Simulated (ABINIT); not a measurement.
**Geometry relaxation of HfPbO₃ (part 3 of 3)**

HfPbO₃ (Pm-3m, 5 atoms in the cell); Kohn-Sham DFT of a periodic cell, LDA, PseudoDojo NC SR LDA v0.4.1 standard, no spin polarisation (ABINIT 10.8.3); cutoff 1142.88 eV, 5×5×5 k-mesh, fermi-dirac of 0.05 eV. The structure derives from a Materials Project entry.

Geometry of the input (Å; fractional positions):
```
4.1555  0.0000  0.0000
0.0000  4.1555  0.0000
0.0000  0.0000  4.1555
Pb 0.0000  0.0000  0.0000
Hf 0.5000  0.5000  0.5000
O  0.5000  0.5000  0.0000
O  0.5000  0.0000  0.5000
O  0.0000  0.5000  0.5000
```

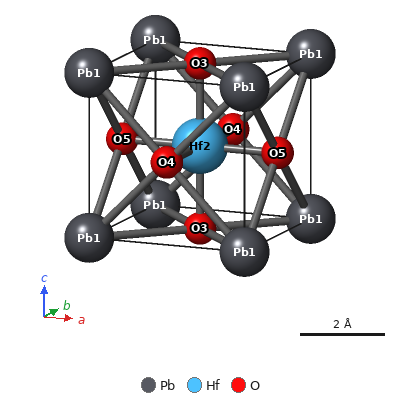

Fig. 1: The geometry at step 2 of the log (ball-and-stick view of the cell of the calculation, seen slightly off an axis; atoms are numbered from 1 in the order of the input).

**Log, continued**
```
--- !ResultsGS
iteration_state: {dtset: 1, itime: 4, icycle: 1, }
comment   : Summary of ground state results
lattice_vectors:
- [  7.6792684,   0.0000000,   0.0000000, ]
- [  0.0000000,   7.6792684,   0.0000000, ]
- [  0.0000000,   0.0000000,   7.6792684, ]
lattice_lengths: [   7.67927,    7.67927,    7.67927, ]
lattice_angles: [ 90.000,  90.000,  90.000, ] # degrees, (23, 13, 12)
lattice_volume:   4.5285539E+02
convergence: {deltae: -1.174E-11, res2:  1.229E-13, residm:  1.497E-06, diffor: null, }
etotal    :  -1.76474897E+02
entropy   :   0.00000000E+00
fermie    :   2.38250410E-01
cartesian_stress_tensor: # hartree/bohr^3
- [  9.41461956E-07,   0.00000000E+00,   0.00000000E+00, ]
- [  0.00000000E+00,   9.41461956E-07,   0.00000000E+00, ]
- [  0.00000000E+00,   0.00000000E+00,   9.41461956E-07, ]
pressure_GPa:  -2.7699E-02
xred      :
- [  0.0000E+00,   0.0000E+00,   0.0000E+00, Pb]
- [  5.0000E-01,   5.0000E-01,   5.0000E-01, Hf]
- [  5.0000E-01,   5.0000E-01,   0.0000E+00,  O]
- [  5.0000E-01,   0.0000E+00,   5.0000E-01,  O]
- [  0.0000E+00,   5.0000E-01,   5.0000E-01,  O]
cartesian_forces: # hartree/bohr
- [ -0.00000000E+00,  -0.00000000E+00,  -0.00000000E+00, ]
- [ -0.00000000E+00,  -0.00000000E+00,  -0.00000000E+00, ]
- [ -0.00000000E+00,  -0.00000000E+00,  -0.00000000E+00, ]
- [ -0.00000000E+00,  -0.00000000E+00,  -0.00000000E+00, ]
- [ -0.00000000E+00,  -0.00000000E+00,  -0.00000000E+00, ]
force_length_stats: {min:   0.00000000E+00, max:   0.00000000E+00, mean:   0.00000000E+00, }
...

 Integrated electronic density in atomic spheres:
 ------------------------------------------------
 Atom  Sphere_radius  Integrated_density
    1        2.00000         10.01253833
    2        2.00000          8.40531065
    3        2.00000          6.22937883
    4        2.00000          6.22937883
    5        2.00000          6.22937883

---OUTPUT-----------------------------------------------------------------------

 Cartesian coordinates (xcart) [bohr]
  0.00000000000000E+00  0.00000000000000E+00  0.00000000000000E+00
  3.83963419468257E+00  3.83963419468257E+00  3.83963419468257E+00
  3.83963419468257E+00  3.83963419468257E+00  0.00000000000000E+00
  3.83963419468257E+00  0.00000000000000E+00  3.83963419468257E+00
  0.00000000000000E+00  3.83963419468257E+00  3.83963419468257E+00
 Reduced coordinates (xred)
  0.00000000000000E+00  0.00000000000000E+00  0.00000000000000E+00
  5.00000000000000E-01  5.00000000000000E-01  5.00000000000000E-01
  5.00000000000000E-01  5.00000000000000E-01  0.00000000000000E+00
  5.00000000000000E-01  0.00000000000000E+00  5.00000000000000E-01
  0.00000000000000E+00  5.00000000000000E-01  5.00000000000000E-01
 Cartesian forces (fcart) [Ha/bohr]; max,rms= 0.00000E+00 0.00000E+00 (free atoms)
 -0.00000000000000E+00 -0.00000000000000E+00 -0.00000000000000E+00
 -0.00000000000000E+00 -0.00000000000000E+00 -0.00000000000000E+00
 -0.00000000000000E+00 -0.00000000000000E+00 -0.00000000000000E+00
 -0.00000000000000E+00 -0.00000000000000E+00 -0.00000000000000E+00
 -0.00000000000000E+00 -0.00000000000000E+00 -0.00000000000000E+00
 Gradient of E wrt nuclear positions in reduced coordinates (gred)
  0.00000000000000E+00  0.00000000000000E+00  0.00000000000000E+00
  0.00000000000000E+00  0.00000000000000E+00  0.00000000000000E+00
  0.00000000000000E+00  0.00000000000000E+00  0.00000000000000E+00
  0.00000000000000E+00  0.00000000000000E+00  0.00000000000000E+00
  0.00000000000000E+00  0.00000000000000E+00  0.00000000000000E+00
 Scale of Primitive Cell (acell) [bohr]
  7.67926838936513E+00  7.67926838936513E+00  7.67926838936513E+00
 Real space primitive translations (rprimd) [bohr]
  7.67926838936513E+00  0.00000000000000E+00  0.00000000000000E+00
  0.00000000000000E+00  7.67926838936513E+00  0.00000000000000E+00
  0.00000000000000E+00  0.00000000000000E+00  7.67926838936513E+00
 Unitary Cell Volume (ucvol) [Bohr^3]=  4.52855387878533E+02
 Angles (23,13,12)= [degrees]
  9.00000000000000E+01  9.00000000000000E+01  9.00000000000000E+01
 Lengths [Bohr]
  7.67926838936513E+00  7.67926838936513E+00  7.67926838936513E+00
 Stress tensor in cartesian coordinates (strten) [Ha/bohr^3]
  9.41461956446149E-07  0.00000000000000E+00  0.00000000000000E+00
  0.00000000000000E+00  9.41461956435741E-07  0.00000000000000E+00
  0.00000000000000E+00  0.00000000000000E+00  9.41461956463496E-07
 Total energy (etotal) [Ha]= -1.76474896523129E+02

 Difference of energy with previous step (new-old):
           Absolute (Ha)=-1.51629E-05
           Relative     =-8.59212E-08

--- Iteration: ( 5/50) Internal Cycle: (1/1)
--------------------------------------------------------------------------------

---SELF-CONSISTENT-FIELD CONVERGENCE--------------------------------------------

--- !BeginCycle
iteration_state: {dtset: 1, itime: 5, icycle: 1, }
solver: {iscf: 7, nstep: 80, nline: 4, wfoptalg: 0, }
tolerances: {tolvrs: 1.00E-12, }
...

     iter   Etot(hartree)      deltaE(h)  residm     vres2
 ETOT  1  -176.47489603072    -1.765E+02 1.244E-06 3.594E-03
 ETOT  2  -176.47489573678     2.939E-07 9.919E-07 3.152E-03
 ETOT  3  -176.47489651914    -7.824E-07 2.679E-07 1.569E-04
 ETOT  4  -176.47489655344    -3.430E-08 7.384E-07 1.426E-06
 ETOT  5  -176.47489655374    -3.049E-10 2.053E-07 4.006E-08
 ETOT  6  -176.47489655373     1.026E-11 5.867E-07 2.177E-09
 ETOT  7  -176.47489655374    -1.040E-11 1.687E-07 1.621E-11
 ETOT  8  -176.47489655374     7.958E-13 4.682E-07 1.182E-12
 ETOT  9  -176.47489655374    -1.421E-13 1.655E-07 5.282E-15

 At SCF step    9       vres2   =  5.28E-15 < tolvrs=  1.00E-12 =>converged.

 Cartesian components of stress tensor (hartree/bohr^3)
  sigma(1 1)=  3.22144151E-09  sigma(3 2)=  0.00000000E+00
  sigma(2 2)=  3.22144150E-09  sigma(3 1)=  0.00000000E+00
  sigma(3 3)=  3.22144152E-09  sigma(2 1)=  0.00000000E+00

--- !ResultsGS
iteration_state: {dtset: 1, itime: 5, icycle: 1, }
comment   : Summary of ground state results
lattice_vectors:
- [  7.6789065,   0.0000000,   0.0000000, ]
- [  0.0000000,   7.6789065,   0.0000000, ]
- [  0.0000000,   0.0000000,   7.6789065, ]
lattice_lengths: [   7.67891,    7.67891,    7.67891, ]
lattice_angles: [ 90.000,  90.000,  90.000, ] # degrees, (23, 13, 12)
lattice_volume:   4.5279136E+02
convergence: {deltae: -1.421E-13, res2:  5.282E-15, residm:  1.655E-07, diffor: null, }
etotal    :  -1.76474897E+02
entropy   :   0.00000000E+00
fermie    :   2.38343714E-01
cartesian_stress_tensor: # hartree/bohr^3
- [  3.22144151E-09,   0.00000000E+00,   0.00000000E+00, ]
- [  0.00000000E+00,   3.22144150E-09,   0.00000000E+00, ]
- [  0.00000000E+00,   0.00000000E+00,   3.22144152E-09, ]
pressure_GPa:  -9.4778E-05
xred      :
- [  0.0000E+00,   0.0000E+00,   0.0000E+00, Pb]
- [  5.0000E-01,   5.0000E-01,   5.0000E-01, Hf]
- [  5.0000E-01,   5.0000E-01,   0.0000E+00,  O]
- [  5.0000E-01,   0.0000E+00,   5.0000E-01,  O]
- [  0.0000E+00,   5.0000E-01,   5.0000E-01,  O]
cartesian_forces: # hartree/bohr
- [ -0.00000000E+00,  -0.00000000E+00,  -0.00000000E+00, ]
- [ -0.00000000E+00,  -0.00000000E+00,  -0.00000000E+00, ]
- [ -0.00000000E+00,  -0.00000000E+00,  -0.00000000E+00, ]
- [ -0.00000000E+00,  -0.00000000E+00,  -0.00000000E+00, ]
- [ -0.00000000E+00,  -0.00000000E+00,  -0.00000000E+00, ]
force_length_stats: {min:   0.00000000E+00, max:   0.00000000E+00, mean:   0.00000000E+00, }
...

 Integrated electronic density in atomic spheres:
 ------------------------------------------------
 Atom  Sphere_radius  Integrated_density
    1        2.00000         10.01220511
    2        2.00000          8.40515812
    3        2.00000          6.22930392
    4        2.00000          6.22930392
    5        2.00000          6.22930392

---OUTPUT-----------------------------------------------------------------------

 Cartesian coordinates (xcart) [bohr]
  0.00000000000000E+00  0.00000000000000E+00  0.00000000000000E+00
  3.83945323441529E+00  3.83945323441529E+00  3.83945323441529E+00
  3.83945323441529E+00  3.83945323441529E+00  0.00000000000000E+00
  3.83945323441529E+00  0.00000000000000E+00  3.83945323441529E+00
  0.00000000000000E+00  3.83945323441529E+00  3.83945323441529E+00
 Reduced coordinates (xred)
  0.00000000000000E+00  0.00000000000000E+00  0.00000000000000E+00
  5.00000000000000E-01  5.00000000000000E-01  5.00000000000000E-01
  5.00000000000000E-01  5.00000000000000E-01  0.00000000000000E+00
  5.00000000000000E-01  0.00000000000000E+00  5.00000000000000E-01
  0.00000000000000E+00  5.00000000000000E-01  5.00000000000000E-01
 Cartesian forces (fcart) [Ha/bohr]; max,rms= 0.00000E+00 0.00000E+00 (free atoms)
 -0.00000000000000E+00 -0.00000000000000E+00 -0.00000000000000E+00
 -0.00000000000000E+00 -0.00000000000000E+00 -0.00000000000000E+00
 -0.00000000000000E+00 -0.00000000000000E+00 -0.00000000000000E+00
 -0.00000000000000E+00 -0.00000000000000E+00 -0.00000000000000E+00
 -0.00000000000000E+00 -0.00000000000000E+00 -0.00000000000000E+00
 Gradient of E wrt nuclear positions in reduced coordinates (gred)
  0.00000000000000E+00  0.00000000000000E+00  0.00000000000000E+00
  0.00000000000000E+00  0.00000000000000E+00  0.00000000000000E+00
  0.00000000000000E+00  0.00000000000000E+00  0.00000000000000E+00
  0.00000000000000E+00  0.00000000000000E+00  0.00000000000000E+00
  0.00000000000000E+00  0.00000000000000E+00  0.00000000000000E+00
 Scale of Primitive Cell (acell) [bohr]
  7.67890646883058E+00  7.67890646883058E+00  7.67890646883058E+00
 Real space primitive translations (rprimd) [bohr]
  7.67890646883058E+00  0.00000000000000E+00  0.00000000000000E+00
  0.00000000000000E+00  7.67890646883058E+00  0.00000000000000E+00
  0.00000000000000E+00  0.00000000000000E+00  7.67890646883058E+00
 Unitary Cell Volume (ucvol) [Bohr^3]=  4.52791362271623E+02
 Angles (23,13,12)= [degrees]
  9.00000000000000E+01  9.00000000000000E+01  9.00000000000000E+01
 Lengths [Bohr]
  7.67890646883058E+00  7.67890646883058E+00  7.67890646883058E+00
 Stress tensor in cartesian coordinates (strten) [Ha/bohr^3]
  3.22144150591286E-09  0.00000000000000E+00  0.00000000000000E+00
  0.00000000000000E+00  3.22144149897396E-09  0.00000000000000E+00
  0.00000000000000E+00  0.00000000000000E+00  3.22144151979065E-09
 Total energy (etotal) [Ha]= -1.76474896553741E+02

 Difference of energy with previous step (new-old):
           Absolute (Ha)=-3.06119E-08
           Relative     =-1.73463E-10

 At Broyd/MD step   5, gradients are converged :
  max grad (force/stress) = 3.2214E-07 < tolmxf= 2.0000E-05 ha/bohr (free atoms)

================================================================================

 ----iterations are completed or convergence reached----

 Mean square residual over all n,k,spin=   10.982E-10; max=  16.551E-08
 reduced coordinates (array xred) for    5 atoms
       0.000000000000      0.000000000000      0.000000000000
       0.500000000000      0.500000000000      0.500000000000
       0.500000000000      0.500000000000      0.000000000000
       0.500000000000      0.000000000000      0.500000000000
       0.000000000000      0.500000000000      0.500000000000
 rms dE/dt=  0.0000E+00; max dE/dt=  0.0000E+00; dE/dt below (all hartree)
    1       0.000000000000      0.000000000000      0.000000000000
    2       0.000000000000      0.000000000000      0.000000000000
    3       0.000000000000      0.000000000000      0.000000000000
    4       0.000000000000      0.000000000000      0.000000000000
    5       0.000000000000      0.000000000000      0.000000000000

 cartesian coordinates (angstrom) at end:
    1      0.00000000000000     0.00000000000000     0.00000000000000
    2      2.03175115260202     2.03175115260202     2.03175115260202
    3      2.03175115260202     2.03175115260202     0.00000000000000
    4      2.03175115260202     0.00000000000000     2.03175115260202
    5      0.00000000000000     2.03175115260202     2.03175115260202

 cartesian forces (hartree/bohr) at end:
    1     -0.00000000000000    -0.00000000000000    -0.00000000000000
    2     -0.00000000000000    -0.00000000000000    -0.00000000000000
    3     -0.00000000000000    -0.00000000000000    -0.00000000000000
    4     -0.00000000000000    -0.00000000000000    -0.00000000000000
    5     -0.00000000000000    -0.00000000000000    -0.00000000000000
 frms,max,avg= 0.0000000E+00 0.0000000E+00   0.000E+00  0.000E+00  0.000E+00 h/b

 cartesian forces (eV/Angstrom) at end:
    1     -0.00000000000000    -0.00000000000000    -0.00000000000000
    2     -0.00000000000000    -0.00000000000000    -0.00000000000000
    3     -0.00000000000000    -0.00000000000000    -0.00000000000000
    4     -0.00000000000000    -0.00000000000000    -0.00000000000000
    5     -0.00000000000000    -0.00000000000000    -0.00000000000000
 frms,max,avg= 0.0000000E+00 0.0000000E+00   0.000E+00  0.000E+00  0.000E+00 e/A
 length scales=  7.678906468831  7.678906468831  7.678906468831 bohr
              =  4.063502305204  4.063502305204  4.063502305204 angstroms
 Fermi (or HOMO) energy (hartree) =   0.23834   Average Vxc (hartree)=  -0.44652
 Eigenvalues (hartree) for nkpt=  10  k points:
 kpt#   1, nband= 27, wtk=  0.00800, kpt=  0.0000  0.0000  0.0000 (reduced coord)
  -1.99156   -0.84882   -0.84882   -0.84882   -0.43395   -0.40489   -0.40489   -0.37303
  -0.37303   -0.37303   -0.36660   -0.36660   -0.03198    0.08764    0.08764    0.08764
   0.15161    0.15161    0.15161    0.17774    0.17774    0.17774    0.34846    0.34846
   0.34846    0.44298    0.44298
      occupation numbers for kpt#   1
   2.00000    2.00000    2.00000    2.00000    2.00000    2.00000    2.00000    2.00000
   2.00000    2.00000    2.00000    2.00000    2.00000    2.00000    2.00000    2.00000
   2.00000    2.00000    2.00000    2.00000    2.00000    2.00000    0.00000    0.00000
   0.00000    0.00000    0.00000
 prteigrs : prtvol=0 or 1, do not print more k-points.

--- !EnergyTerms
iteration_state     : {dtset: 1, itime: 5, icycle: 1, }
comment             : Components of total free energy in Hartree
kinetic             :  8.23986916137477E+01
hartree             :  2.94404653868918E+01
xc                  : -4.63626076125226E+01
Ewald energy        : -1.30319207774350E+02
psp_core            :  8.25079111961926E+00
local_psp           : -1.00105598803412E+02
non_local_psp       : -1.97774304837151E+01
internal            : -1.76474896553741E+02
'-kT*entropy'       : -4.08095242341326E-15
total_energy        : -1.76474896553741E+02
total_energy_eV     : -4.80212657284338E+03
band_energy         : -1.32110531194916E+01
...

 Cartesian components of stress tensor (hartree/bohr^3)
  sigma(1 1)=  3.22144151E-09  sigma(3 2)=  0.00000000E+00
  sigma(2 2)=  3.22144150E-09  sigma(3 1)=  0.00000000E+00
  sigma(3 3)=  3.22144152E-09  sigma(2 1)=  0.00000000E+00

-Cartesian components of stress tensor (GPa)         [Pressure= -9.4778E-05 GPa]
- sigma(1 1)=  9.47780813E-05  sigma(3 2)=  0.00000000E+00
- sigma(2 2)=  9.47780811E-05  sigma(3 1)=  0.00000000E+00
- sigma(3 3)=  9.47780817E-05  sigma(2 1)=  0.00000000E+00

== END DATASET(S) ==============================================================
================================================================================

 -outvars: echo values of variables after computation  --------
            acell      7.6789064688E+00  7.6789064688E+00  7.6789064688E+00 Bohr
           etotal     -1.7647489655E+02
            fcart     -0.0000000000E+00 -0.0000000000E+00 -0.0000000000E+00
                      -0.0000000000E+00 -0.0000000000E+00 -0.0000000000E+00
                      -0.0000000000E+00 -0.0000000000E+00 -0.0000000000E+00
                      -0.0000000000E+00 -0.0000000000E+00 -0.0000000000E+00
                      -0.0000000000E+00 -0.0000000000E+00 -0.0000000000E+00
           strten      3.2214415059E-09  3.2214414990E-09  3.2214415198E-09
                       0.0000000000E+00  0.0000000000E+00  0.0000000000E+00
           xangst      0.0000000000E+00  0.0000000000E+00  0.0000000000E+00
                       2.0317511526E+00  2.0317511526E+00  2.0317511526E+00
                       2.0317511526E+00  2.0317511526E+00  0.0000000000E+00
                       2.0317511526E+00  0.0000000000E+00  2.0317511526E+00
                       0.0000000000E+00  2.0317511526E+00  2.0317511526E+00
             xred      0.0000000000E+00  0.0000000000E+00  0.0000000000E+00
                       5.0000000000E-01  5.0000000000E-01  5.0000000000E-01
                       5.0000000000E-01  5.0000000000E-01  0.0000000000E+00
                       5.0000000000E-01  0.0000000000E+00  5.0000000000E-01
                       0.0000000000E+00  5.0000000000E-01  5.0000000000E-01
 Calculation completed.
```

**Trajectory as extended XYZ (Å, eV, eV/Å), 5 frames, from step=0 to step=4**
```
5
Lattice="4.1555 0.0000 0.0000 0.0000 4.1555 0.0000 0.0000 0.0000 4.1555" Properties=species:S:1:pos:R:3:forces:R:3 step=0 energy=-4801.95188
Pb    0.0000    0.0000    0.0000    0.0000   0.0000   0.0000
Hf    2.0777    2.0777    2.0777    0.0000   0.0000   0.0000
O     2.0777    2.0777    0.0000    0.0000   0.0000   0.0000
O     2.0777    0.0000    2.0777    0.0000   0.0000   0.0000
O     0.0000    2.0777    2.0777    0.0000   0.0000   0.0000
5
Lattice="4.1076 0.0000 0.0000 0.0000 4.1076 0.0000 0.0000 0.0000 4.1076" Properties=species:S:1:pos:R:3:forces:R:3 step=1 energy=-4802.08489
Pb    0.0000    0.0000    0.0000    0.0000   0.0000   0.0000
Hf    2.0538    2.0538    2.0538    0.0000   0.0000   0.0000
O     2.0538    2.0538    0.0000    0.0000   0.0000   0.0000
O     2.0538    0.0000    2.0538    0.0000   0.0000   0.0000
O     0.0000    2.0538    2.0538    0.0000   0.0000   0.0000
5
Lattice="4.0592 0.0000 0.0000 0.0000 4.0592 0.0000 0.0000 0.0000 4.0592" Properties=species:S:1:pos:R:3:forces:R:3 step=2 energy=-4802.12616
Pb    0.0000    0.0000    0.0000    0.0000   0.0000   0.0000
Hf    2.0296    2.0296    2.0296    0.0000   0.0000   0.0000
O     2.0296    2.0296    0.0000    0.0000   0.0000   0.0000
O     2.0296    0.0000    2.0296    0.0000   0.0000   0.0000
O     0.0000    2.0296    2.0296    0.0000   0.0000   0.0000
5
Lattice="4.0637 0.0000 0.0000 0.0000 4.0637 0.0000 0.0000 0.0000 4.0637" Properties=species:S:1:pos:R:3:forces:R:3 step=3 energy=-4802.12657
Pb    0.0000    0.0000    0.0000    0.0000   0.0000   0.0000
Hf    2.0318    2.0318    2.0318    0.0000   0.0000   0.0000
O     2.0318    2.0318    0.0000    0.0000   0.0000   0.0000
O     2.0318    0.0000    2.0318    0.0000   0.0000   0.0000
O     0.0000    2.0318    2.0318    0.0000   0.0000   0.0000
5
Lattice="4.0635 0.0000 0.0000 0.0000 4.0635 0.0000 0.0000 0.0000 4.0635" Properties=species:S:1:pos:R:3:forces:R:3 step=4 energy=-4802.12657
Pb    0.0000    0.0000    0.0000    0.0000   0.0000   0.0000
Hf    2.0318    2.0318    2.0318    0.0000   0.0000   0.0000
O     2.0318    2.0318    0.0000    0.0000   0.0000   0.0000
O     2.0318    0.0000    2.0318    0.0000   0.0000   0.0000
O     0.0000    2.0318    2.0318    0.0000   0.0000   0.0000
```

**Results in brief**

| quantity | value |
| --- | --- |
| outcome | converged |
| space group (tolerance 0.01 Å) | Pm-3m (221) |
| electrons treated | 44 |
| free energy | −4802.1266 eV |
| Fermi energy | 6.486 eV |
| gap on the k-point mesh | 3.10 eV |
| pressure | 0.00 GPa |
| final volume | 67.10 Å³ |
| largest force (length of the vector) at the end | under 0.001 eV/Å |
| final cell | a = 4.064 Å, b = 4.064 Å, c = 4.064 Å, α = 90.00°, β = 90.00°, γ = 90.00° |
| hardware | 1 thread of Arm Neoverse V1, 24 GiB of memory available, shared host |
| wall time | 7.8 min |
| peak memory | 0.12 GiB |

**Notes**

Spin–orbit coupling is left out, which matters for Hf and Pb.
